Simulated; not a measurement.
A series of calculations on BeS

### Vibrations

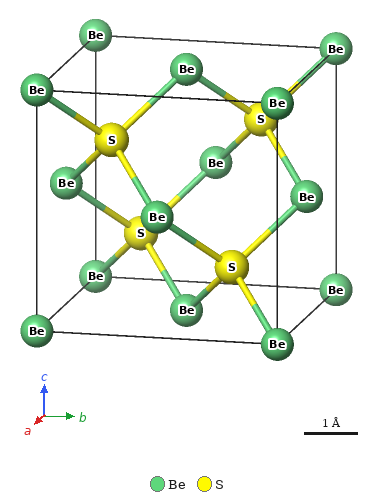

Lattice vibrations of a crystal of BeS relaxed at 12 GPa, at the zone centre. A ball-and-stick model of the conventional cell (4 times the calculation's cell), seen slightly off an axis. Lengths and directions refer to the drawn axes.

The calculation used DFT PBE, scalar-relativistic, plane waves, PAW.

Input
```yaml
crystal:
  lattice:
    - [0.0, 2.3536341701, 2.3536341701]
    - [2.3536341701, 0.0, 2.3536341701]
    - [2.3536341701, 2.3536341701, 0.0]
  atoms:
    - { symbol: Be, position: [0.0, 0.0, 0.0] }
    - { symbol: S, position: [0.75, 0.75, 0.75] }
basis:
  ecutwfc: 420
kpoints:
  mp_grid: { grid: [8, 8, 8] }
hamiltonian:
  xc: pbe
scf:
  occupations: { method: fixed }
output:
  eigenvalues: true
phonons:
  method: dfpt
  dielectric: true
  rigid_motions: translations
  eigenvectors: true
```

Run as
```bash
dft run input.yaml --threads 1 --pin off --max-ram 1228MiB --backend cpu --events-out ev --progress --plain --runs-dir out
```

Frequencies are those without the non-analytic (LO–TO) term.

> Which optical modes does it have, at what frequencies, and is it stable there?

The calculation's cell holds 2 atoms, so there are 3 optical modes, in 1 level. The optical modes span T₂. No level is unstable.

```
level  symmetry  frequency (cm⁻¹)                    activity
    1        T₂               648  infrared- and Raman-active
```

The displacement patterns (one member of each degenerate set):

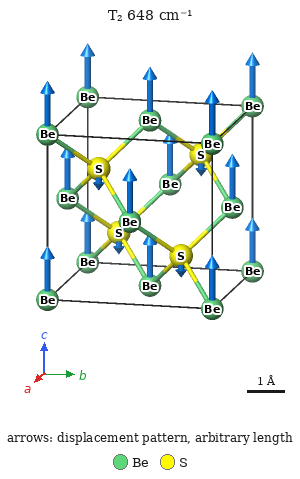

### Vibrations

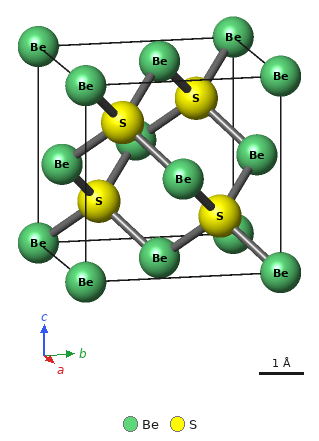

Phonons of solid BeS relaxed at 25 GPa, at the zone centre. Style: ball-and-stick. Shown: the conventional cell (4 times the calculation's cell), slightly off an axis. Lengths and directions refer to the drawn axes.

These are results of DFT PBE, scalar-relativistic, plane waves, PAW, not measurements.

Input file:
```yaml
crystal:
  lattice:
    - [0.0, 2.2894646235, 2.2894646235]
    - [2.2894646235, 0.0, 2.2894646235]
    - [2.2894646235, 2.2894646235, 0.0]
  atoms:
    - { symbol: Be, position: [0.0, 0.0, 0.0] }
    - { symbol: S, position: [0.75, 0.75, 0.75] }
basis:
  ecutwfc: 420
kpoints:
  mp_grid: { grid: [8, 8, 8] }
hamiltonian:
  xc: pbe
scf:
  occupations: { method: fixed }
output:
  eigenvalues: true
phonons:
  method: dfpt
  dielectric: true
  rigid_motions: translations
  eigenvectors: true
```

Command:
```bash
dft run input.yaml --threads 1 --pin off --max-ram 1228MiB --backend cpu --events-out ev --progress --plain --runs-dir out
```

Frequencies are those without the non-analytic (LO–TO) term.

Give the spectrum at this point.

Answer. The calculation's cell holds 2 atoms, so there are 3 optical modes, in 1 level. The optical modes span T₂. No level is unstable.

| level | symmetry | frequency (cm⁻¹) | activity |
| --- | --- | --- | --- |
| 1 | T₂ | 723 | infrared- and Raman-active |

The modes drawn as arrows (one member of each degenerate set):

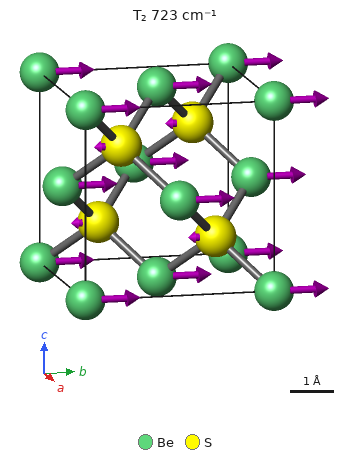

### Softest mode

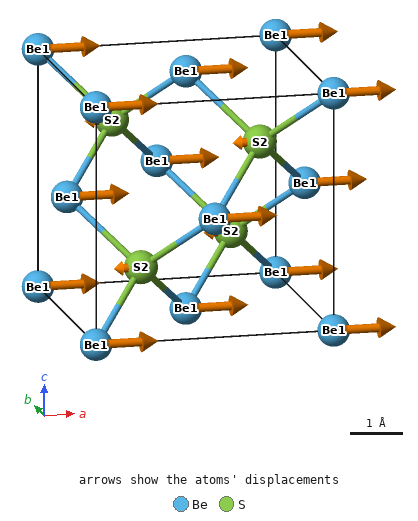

The lowest optical mode of crystalline BeS relaxed at 9 GPa, space group F-43m (No. 216), at the zone centre. Displacements are drawn as orange arrows; their common scale and sign are arbitrary. Style: ball-and-stick. Shown: the conventional cell (4 times the calculation's cell), slightly off an axis. Lengths and directions refer to the drawn axes.

Level of theory: DFT PBEsol, scalar-relativistic, plane waves, PAW. (plane-wave cutoff 420 eV; k-point mesh 8 × 8 × 8; occupations fixed; target pressure 9 GPa; no spin polarisation)

Frequencies are those without the non-analytic (LO–TO) term.

Q: Is the structure stable against all modes at this point?

A: Yes: this softest mode has a real frequency, and so have all others here. That speaks for this wave vector alone: the rest of the zone isn't judged here. This is the T₂ mode (triply degenerate; one member of the set is drawn) at 645 cm⁻¹, the only optical level, infrared- and Raman-active by symmetry. The Be sublattice moves against the S sublattice, along a; the kinetic energy is shared as Be 78 %, S 22 %. Its infrared intensity is 22 (D/Å)²/amu for the set. The value is the transverse one; the longitudinal partner lies at 723 cm⁻¹.

Wall time of the runs: PBE phonon run (2 runs), 9 to 9.5 s each; PBEsol phonon run, 9.3 s. They ran on one thread of Intel Xeon 6975P-C (Granite Rapids). The times give a sense of scale, and aren't a controlled comparison. The hosts were shared with other jobs. The program was a development build.
